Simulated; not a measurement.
A periodic structure is given below.

Space group P6_3/mmc (No. 194). a = 4.465 Å, b = 4.465 Å, c = 5.372 Å, α = 90.00°, β = 90.00°, γ = 120.00°
```csv
atom,site,symmetry,x,y,z
Ti,2d,-6m2,0.3333,0.6667,0.7500
Ti,2a,-3m.,0.0000,0.0000,0.0000
Ga,2c,-6m2,0.3333,0.6667,0.2500
```

Before looking at a picture, describe the arrangement of atoms.

Answer. The structure is one of Ti₂Ga. The atoms follow space group P6_3/mmc (No. 194); the Bravais lattice is primitive hexagonal. Among the common structure types it is Ni₂In type. The cell has 6 atoms, namely 4 Ti, 2 Ga. Each Ga has eleven Ti at 2.58 to 2.91 Å. Ti takes two kinds of site: 2d with six Ti and five Ga (2.91 Å to Ti, 2.58 to 2.69 Å to Ga); 2a with eight Ti and six Ga (2.69 to 2.91 Å to Ti, 2.91 Å to Ga). The bonds build a three-dimensional framework.

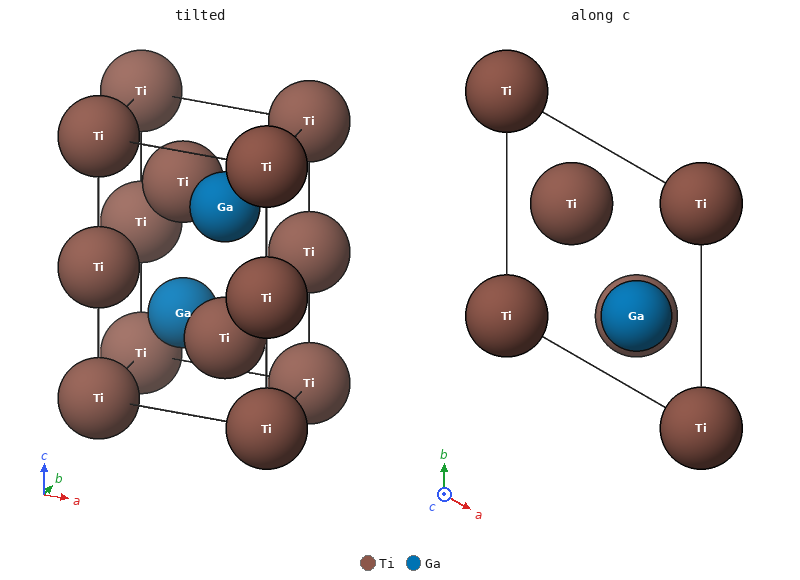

An orthographic spheres-only view of the structure, slightly off an axis and along the c axis. Lines trace the edges of the conventional unit cell. Colours: titanium brown, gallium blue.

The model was built from a structure as deposited in the Crystallography Open Database. The picture shows the end point of a geometry optimisation with the program, DFT PBE+D3(BJ), scalar-relativistic, plane waves, PAW.

Time and hardware: the PBE+D3(BJ) cell relaxation behind this (6 atoms in its input) needed 84 s of wall time on one thread (processor not recorded). The program was a development build.
